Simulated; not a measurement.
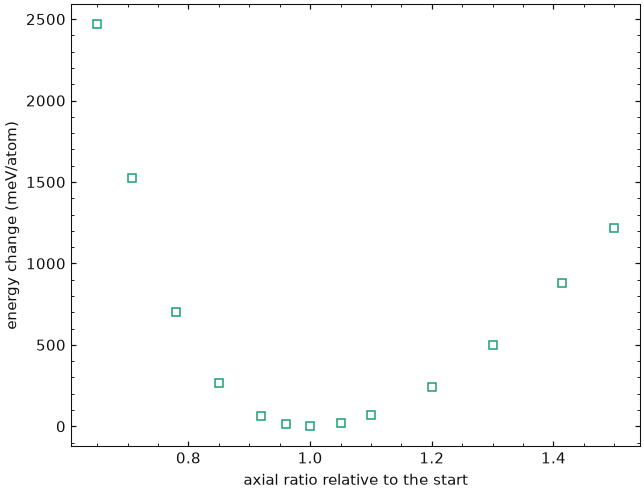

The figure shows the energy change against relative axial ratio for TiC, space group Fm-3m (No. 225).

Structure:
```yaml
crystal:
  lattice:
    - [0.00000, 2.16646, 2.16646]
    - [2.16646, 0.00000, 2.16646]
    - [2.16646, 2.16646, 0.00000]
  atoms:
    - { symbol: Ti, position: [0.00000, 0.00000, 0.00000] }
    - { symbol: C, position: [0.50000, 0.50000, 0.50000] }
```

Calculation: deformation of a crystal at fixed volume, lengths along the axis scaled against those across it, fractional coordinates fixed, by plane-wave density functional theory with PAW datasets, free energies less that of the undisturbed cell, pressure positive in compression; scalar-relativistic. Level: PBE, no spin polarisation.

wave cutoff 420 eV; k mesh 26×26×26; occupations Gaussian; smearing width 0.15 eV; k shift (0, 0, 0) (mesh steps); start relaxed; path tetragonal; axis direction (0, 0, 1) (Cartesian unit vector).

From this curve and the settings, what does the calculation give for the pressure at the same points?

The pressure goes from 77.8 GPa at relative axial ratio 0.650 to 70.8 GPa at 1.500, not monotonically, with a low of 0.0 GPa at 1.000.

| axial ratio relative to the start | pressure (GPa) |
| --- | --- |
| 0.650 | 77.8 |
| 0.707 | 55.7 |
| 0.780 | 30.2 |
| 0.850 | 13.0 |
| 0.920 | 3.4 |
| 0.960 | 0.8 |
| 1.000 | 0.0 |
| 1.050 | 1.1 |
| 1.100 | 4.3 |
| 1.200 | 15.2 |
| 1.300 | 31.0 |
| 1.414 | 52.7 |
| 1.500 | 70.8 |

Note: atoms far too close at some points of the scan.

Timing: 13 of the runs behind this (PBE single point; inputs of 2 atoms) needed 3.5 to 12 s of wall time each (median 9.2 s), on one thread of Intel Xeon 6975P-C (Granite Rapids). Launch command: `dft run input.yaml --threads 1 --pin off --max-ram 2560MiB --backend cpu --events-out ev --progress --plain --runs-dir out`. The hosts were shared, so the times are rough. The program was a development build.
